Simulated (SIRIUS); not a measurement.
# Energy of MoS₂ along an even scaling of the cell

System: MoS₂ (6 atoms in the cell).
Method: Kohn-Sham DFT of a periodic cell, PBEsol, dojo-sr-pbesol-0.4.1-standard, no spin polarisation (SIRIUS 7.12.0).

The 7 runs differ only in the geometry, by an even scaling of the cell at fixed fractional positions. The structure derives from an entry of the Crystallography Open Database.

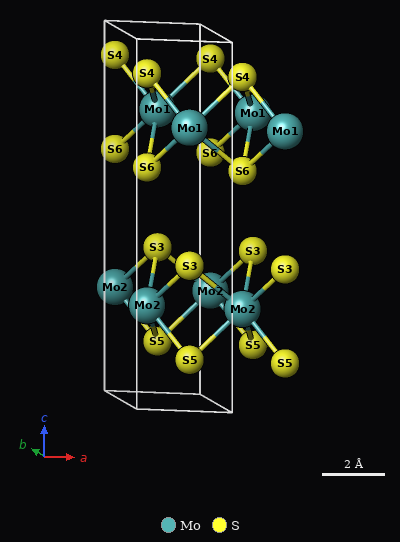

Figure 1. The structure of run 4 (ball-and-stick view of the cell of the calculation, repeated 2 × 2 × 1, seen slightly off an axis; atoms are numbered from 1 in the order of the input). An atom can appear more than once, as a periodic image.

**Input of run 4**
```
{
  "control": {
    "processing_unit": "cpu",
    "verbosity": 2,
    "num_bands_to_print": 37,
    "print_forces": true,
    "print_stress": true
  },
  "parameters": {
    "electronic_structure_method": "pseudopotential",
    "xc_functionals": ["XC_GGA_X_PBE_SOL", "XC_GGA_C_PBE_SOL"],
    "gk_cutoff": 9.0,
    "pw_cutoff": 18.0,
    "ngridk": [10, 10, 3],
    "shiftk": [0, 0, 0],
    "smearing": "fermi_dirac",
    "smearing_width": 0.0018374661,
    "num_bands": 37,
    "num_mag_dims": 0,
    "num_dft_iter": 100,
    "energy_tol": 1e-08,
    "density_tol": 1e-06
  },
  "iterative_solver": {
    "type": "davidson",
    "min_tolerance": 1e-10
  },
  "mixer": {
    "type": "anderson",
    "beta": 0.7,
    "max_history": 8
  },
  "settings": {
    "tol_ne": 1e-10,
    "pseudo_grid_cutoff": 6.5
  },
  "unit_cell": {
    "lattice_vectors": [
      [1.0, 0.0, 0.0],
      [-0.5, 0.866025403787, 0.0],
      [0.0, 0.0, 3.888923950773]
    ],
    "lattice_vectors_scale": 5.9885420889,
    "atom_coordinate_units": "lattice",
    "atom_types": ["Mo", "S"],
    "atom_files": {
      "Mo": "Mo.json",
      "S": "S.json"
    },
    "atoms": {
      "Mo": [
        [0.6666666667, 0.3333333333, 0.75],
        [0.3333333333, 0.6666666667, 0.25]
      ],
      "S": [
        [0.6666666667, 0.3333333333, 0.377],
        [0.3333333333, 0.6666666667, 0.877],
        [0.6666666667, 0.3333333333, 0.123],
        [0.3333333333, 0.6666666667, 0.623]
      ]
    }
  }
}
```

Command:
```bash
upf_to_json Mo.upf
upf_to_json S.upf
OMP_NUM_THREADS=4 sirius.scf --input=sirius.json --output=out.json --task=0
```

Lattice vectors (Å) and fractional positions of run 4:
```
   3.169000    0.000000    0.000000
  -1.584500    2.744435    0.000000
   0.000000    0.000000   12.324000
Mo  0.666667  0.333333  0.750000
Mo  0.333333  0.666667  0.250000
S   0.666667  0.333333  0.377000
S   0.333333  0.666667  0.877000
S   0.666667  0.333333  0.123000
S   0.333333  0.666667  0.623000
```

Run 3 has the same physical settings and fractional positions; its lattice vectors (Å) are:
```
   3.147731    0.000000    0.000000
  -1.573865    2.726015    0.000000
   0.000000    0.000000   12.241286
```

**Results, with one run withheld**

```csv
run,volume per atom (Å³),"free energy per atom, from the lowest run given (meV)",pressure (GPa),gap on the mesh (eV)
1,16.792,13.08,7.36,0.82
2,17.149,0.97,3.55,0.84
3,17.507,?,?,?
4,17.864,0.00,−2.90,0.89
5,18.221,9.55,−5.63,0.90
6,18.578,24.87,−8.08,0.92
7,18.936,45.36,−10.27,0.93
```

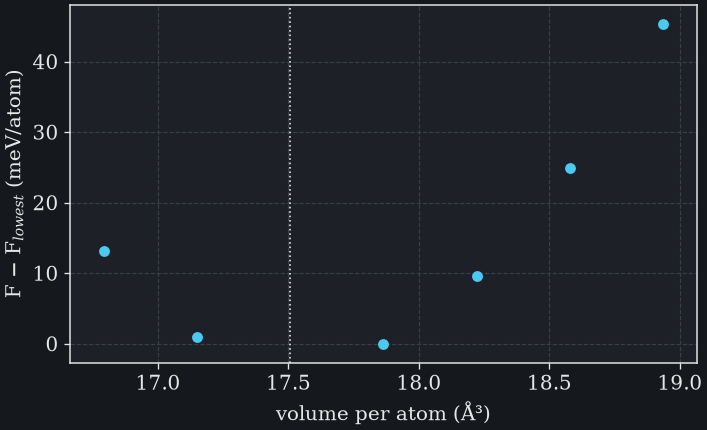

Figure 2. Free energy per atom of the runs given; the dotted line marks run 3.

Fit the runs given and predict run 3.

A cubic polynomial in V^(−2/3) (the Birch–Murnaghan form), fitted to the 6 runs given, misses them by at most 0.01 meV per atom. With x = V^(−2/3) − 0.14616 Å⁻², it reads F = 0.61088 − 3616.9 x + 8.7203e+05 x² + 1.4283e+06 x³ (meV per atom). At run 3 it gives −3.12 meV per atom, and the run itself gives −3.11. The slope of the fit gives a pressure −dF/dV of 0.15 GPa there, and the run prints 0.15 GPa. The fit has its minimum at 17.524 Å³ per atom, where V d²F/dV² gives 157 GPa. Cell shape and fractional positions are held, so this is the stiffness under even scaling; the relaxed bulk modulus wasn't computed and can be far lower in a crystal of layers, chains or molecules like this one. The gap on the mesh goes, without turning, from 0.82 eV in run 1 to 0.93 eV in run 7; run 3 has 0.86 eV. These are gaps of this functional on this mesh, which can miss the band edges; they aren't the measured gap.

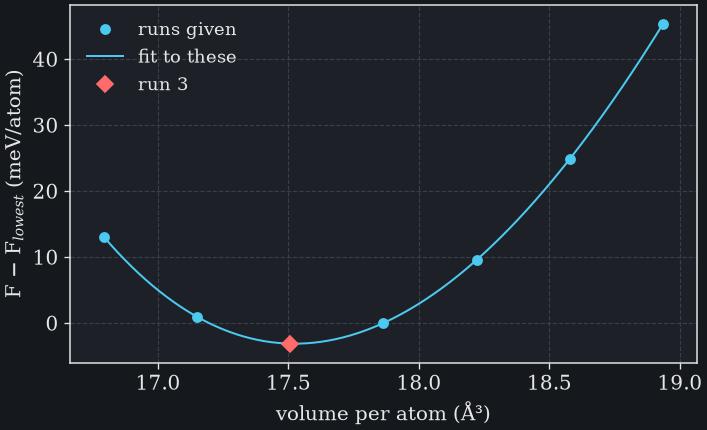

Figure 3. The fit and the withheld run.

**Some lines of the output (run 3)**
```
[...]
[find] Total energy                   :    -184.83367048 (Ha),    -369.66734096 (Ry)
[find] Free energy (E-TS)             :    -184.83367062 (Ha),    -369.66734125 (Ry)
[find] band gap (eV)                  :       0.86472700
[find] Efermi                         :       0.42809892
[find] Total energy                   :    -184.83367049 (Ha),    -369.66734097 (Ry)
[find] Free energy (E-TS)             :    -184.83367063 (Ha),    -369.66734125 (Ry)
[find] band gap (eV)                  :       0.86472881
[find] Efermi                         :       0.42809938
[find] Free energy (E-TS)             :    -184.83367063 (Ha),    -369.66734126 (Ry)
[find] band gap (eV)                  :       0.86473069
[find] Efermi                         :       0.42809984
[find] Total energy                   :    -184.83367049 (Ha),    -369.66734098 (Ry)
[find] band gap (eV)                  :       0.86473048
[find] Efermi                         :       0.42809987
```

Timing: 7 timed runs behind this (PBEsol single point; inputs of 6 atoms) took 2 to 3 min of wall time each (median 2.4 min), on 4 threads of Intel Xeon Platinum 8375C (Ice Lake). The hosts were shared with other jobs, which can slow a run.
